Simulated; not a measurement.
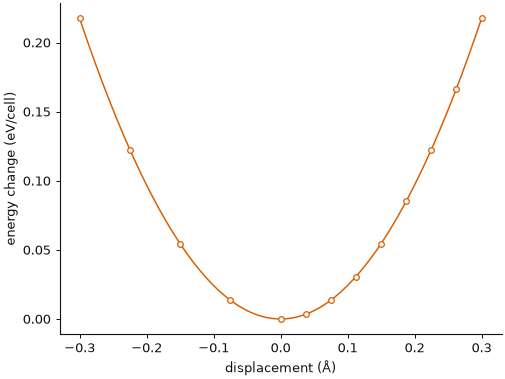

The plot gives the computed energy change against displacement for ScAl, space group Pm-3m (No. 221).

Structure:
```xyz
2
Lattice="3.3703 0.0000 0.0000 0.0000 3.3703 0.0000 0.0000 0.0000 3.3703" Properties=species:S:1:pos:R:3 pbc="T T T"
Sc    1.6852    1.6852    1.6852
Al    0.0000    0.0000    0.0000
```

Method: all atoms of one element of a crystal moved along a line, all else fixed, by plane-wave density functional theory with PAW datasets, free energies less that of the undisturbed cell, pressure positive in compression; scalar-relativistic. Level: PBEsol, no spin polarisation.

- wave cutoff: 420 eV
- k mesh: 14×14×14
- occupations: Gaussian
- smearing width: 0.15 eV
- k shift: (0, 0, 0) (mesh steps)
- start: as given
- moved element: Al
- direction: (1, 0, 0) (Cartesian unit vector)

The points at displacement −0.225, −0.075, 0.15 and 0.3 follow from computed ones by symmetry.

From this curve and the settings, what does the calculation give for the force along the direction (sum over moved atoms) and pressure at the same points?

The force along the direction (sum over moved atoms) falls from 1.44 eV/Å at displacement −0.3000 Å to −1.44 eV/Å at 0.3000 Å, and changes sign near 0.000 Å. The pressure goes from 0.569 GPa at displacement −0.3000 Å to 0.569 GPa at 0.3000 Å, not monotonically, with a low of −1.773 GPa at 0.0000 Å, and changes sign near −0.258 Å and 0.260 Å.

| displacement (Å) | force along the direction (sum over moved atoms) (eV/Å) | pressure (GPa) |
| --- | --- | --- |
| −0.3000 | 1.44 | 0.569 |
| −0.2250 | 1.09 | −0.441 |
| −0.1500 | 0.73 | −1.177 |
| −0.0750 | 0.36 | −1.624 |
| 0.0000 | 0.00 | −1.773 |
| 0.0375 | −0.18 | −1.736 |
| 0.0750 | −0.36 | −1.624 |
| 0.1125 | −0.55 | −1.437 |
| 0.1500 | −0.73 | −1.177 |
| 0.1875 | −0.91 | −0.844 |
| 0.2250 | −1.09 | −0.441 |
| 0.2625 | −1.27 | 0.030 |
| 0.3000 | −1.44 | 0.569 |

Caveats: reference crystal is not relaxed.

Time and hardware: 8 of the runs behind this (PBEsol single point; inputs of 2 atoms) took 8.2 to 14 s of wall time each (median 10 s), on one thread of Arm Neoverse V1 or Intel Xeon at 2.5 GHz (Skylake/Cascade Lake). Launch command: `dft run input.yaml --threads 1 --pin off --max-ram 2560MiB --backend cpu --events-out ev --progress --plain --runs-dir out`. The hosts were shared, and the program was a development build.
